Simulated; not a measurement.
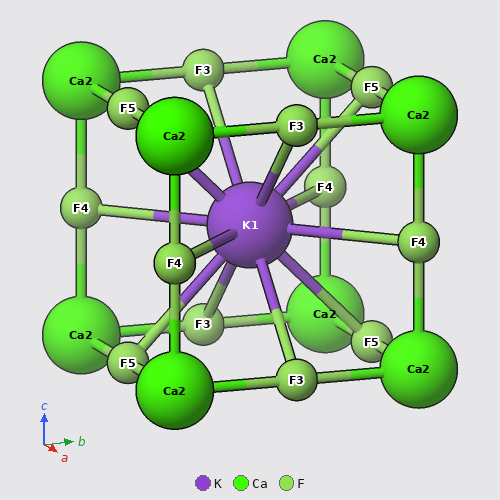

The system is KCaF3 (Pm-3m, No. 221; 5 atoms in the cell); the picture shows the reference structure. The cell is strained homogeneously, by one strain along x and y and another along z, with fractional coordinates fixed (x, y and z along the cube axes). First axis: strain along x and y. Second axis: strain along z. The scan uses a 5 × 5 grid. At 5 points there is no value. Points are written as (first, second). Energies: meV/atom, counted from the lowest grid point. The reference cell is the one listed in the database, not relaxed at this level. Theory: DFT LDA, scalar-relativistic, plane waves, PAW. Settings: cutoff 420 eV, k-mesh 6×6×6, gaussian smearing 0.05 eV, no spin polarisation.

Its coordinates:

```xyz
5
Lattice="4.4817 0.0000 0.0000 0.0000 4.4817 0.0000 0.0000 0.0000 4.4817" Properties=species:S:1:pos:R:3 pbc="T T T"
K     2.2409    2.2409    2.2409
Ca    0.0000    0.0000    0.0000
F     0.0000    2.2409    0.0000
F     0.0000    0.0000    2.2409
F     2.2409    0.0000    0.0000
```

Range: strain along x and y from −3.0 to 3.0 %; strain along z from −3.0 to 3.0 %.

> What landscape does the calculation give?

The lowest grid point is at (−3.0 %, −3.0 %). It lies at the edge of the scanned range, so the true minimum may lie outside. The highest grid point, (3.0 %, 3.0 %), lies 103 meV/atom above the lowest. The gap on the k-mesh is 6.2 eV at the lowest point and runs from 5.4 to 6.2 eV over the map.

| strain along z ↓, strain along x and y → | −3.0 | −1.5 | 0.0 | 1.5 | 3.0 |
| --- | --- | --- | --- | --- | --- |
| 3.0 | 28 | 38 | 55 | 77 | 103 |
| 1.5 | 18 | – | 43 | – | – |
| 0.0 | 9 | 18 | 33 | 54 | 79 |
| −1.5 | 3 | – | 26 | – | 69 |
| −3.0 | 0 | 7 | 21 | 39 | 62 |

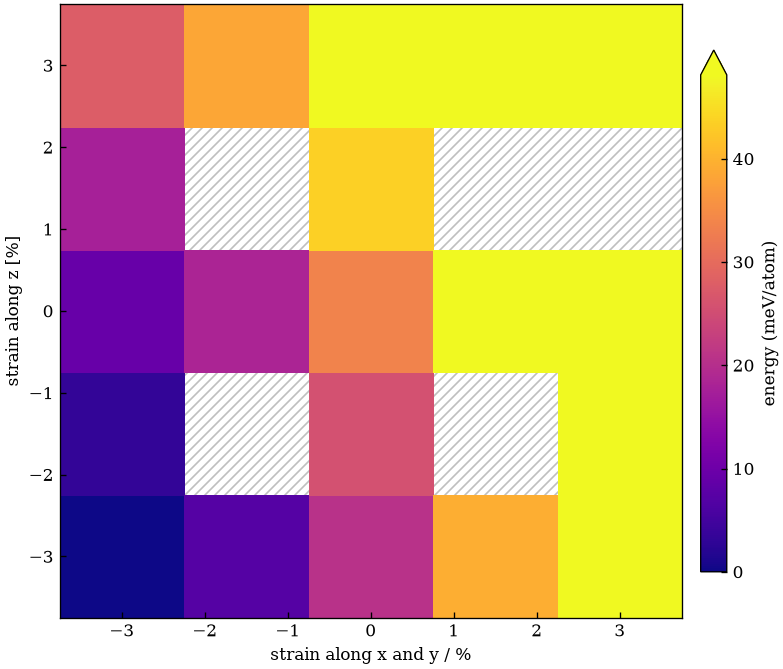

The picture shows one coloured cell a grid point, one colour for all values above the top of the scale, hatched blanks where no value was computed.
